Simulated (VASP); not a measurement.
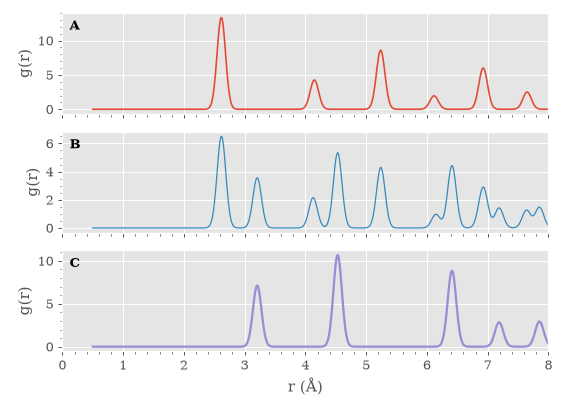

Partial pair correlation functions g(r) computed from the static structure of Si2W, each distance broadened by a Gaussian of σ = 0.07 Å. It is based on an entry of the Crystallography Open Database, as set up for an electronic-structure calculation.

```xyz
6
Lattice="3.2138 0.0000 0.0000 0.0000 3.2138 0.0000 0.0000 0.0000 7.8299" Properties=species:S:1:pos:R:3 pbc="T T T"
W     0.0000    0.0000    0.0000
Si    1.6069    1.6069    1.2943
Si    0.0000    0.0000    2.6207
W     1.6069    1.6069    3.9150
Si    0.0000    0.0000    5.2092
Si    1.6069    1.6069    6.5356
```

Question: The panels are unlabelled. Name the pair for each.

Answer: panel A is W–Si (first distance 2.62 Å); panel B is Si–Si (first distance 2.59 Å); panel C is W–W (first distance 3.21 Å).

Question: Give the first two coordination shells of each pair (distances closer than 0.12 Å counted as one shell; neighbours averaged over all atoms of the first element).

Answer:
```
 pair  first shell (Å)  neighbours in it  second shell (Å)  neighbours in the second
 W–Si             2.62       10 Si per W              4.15                         8
Si–Si        2.59–2.63       5 Si per Si              3.21                         4
  W–W             3.21         4 W per W         4.53–4.54                        12
```

Timing: the PBEsol single point behind this (3 atoms in its input) took 60 s of wall time on one MPI rank of Intel Xeon 6975P-C (Granite Rapids). Launch command: `mpirun -np 1 vasp_std > vasp.out`. The host was shared with other jobs, which can slow a run.
